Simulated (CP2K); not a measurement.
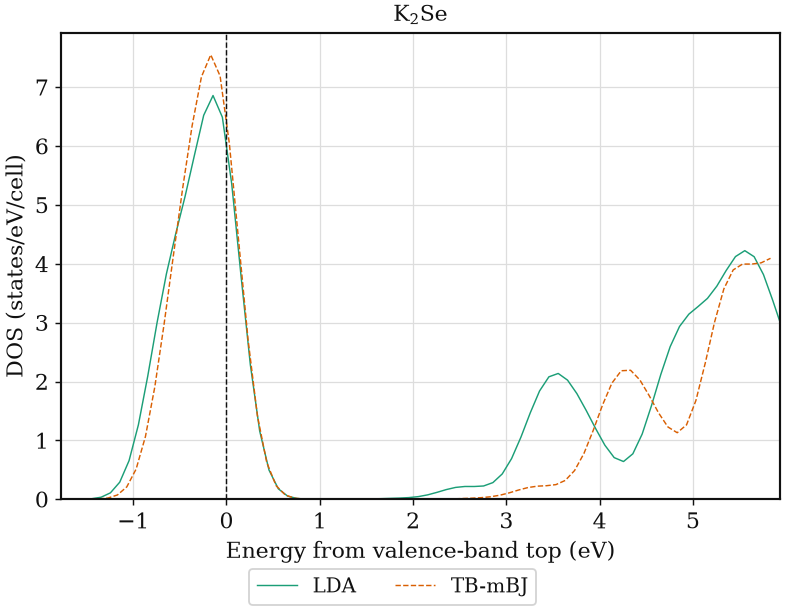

Total densities of states of antifluorite-type K₂Se, space group Fm-3m (No. 225), 3 atoms in the primitive cell (cubic a = 7.676 Å), by two methods on the same cell. The DOS curves are built from the levels of the k mesh with Gaussians 0.55 eV wide, which also blur the band edges; ripples of that width can come from the mesh. Each is counted from its own valence-band top.

What changes from one method to the other?

LDA gives a gap of 1.87 eV and TB-mBJ gives a gap of 2.75 eV.

Settings. LDA: GTH_POTENTIALS Se GTH-PADE-q6, K GTH-PADE-q9; TZVP-MOLOPT-PBE-GTH basis, no spin polarisation, no spin-orbit coupling, 6×6×6 k mesh, Fermi-Dirac smearing of 0.05 eV (CP2K). TB-mBJ: POTENTIAL_UZH Se GTH-PBE-q6, K GTH-PBE-q9; TZVP-MOLOPT-PBE-GTH basis, no spin polarisation, no spin-orbit coupling, 6×6×6 k mesh, Fermi-Dirac smearing of 0.01 eV (CP2K 2026.2).

Gaps are the smallest over all k points computed. The basis of atomic orbitals isn't converged, which shifts gaps and empty levels. Spin-orbit coupling is left out, which matters for Se. TB-mBJ: this is a model potential without an energy functional, so only levels have meaning. TB-mBJ: the potentials were made for another functional. LDA, GGA and most meta-GGA functionals understate gaps.

Wall-clock times with 3 atoms in the input: LDA band structure, 37 s; TB-mBJ band structure, 2.3 min. They ran on one thread of Arm Neoverse V1. Launch command: `OMP_NUM_THREADS=1 cp2k.psmp -i k2se_bands.inp -o k2se_bands.out`. The times give a sense of scale, and aren't a controlled comparison. The hosts were shared, so the times are rough.
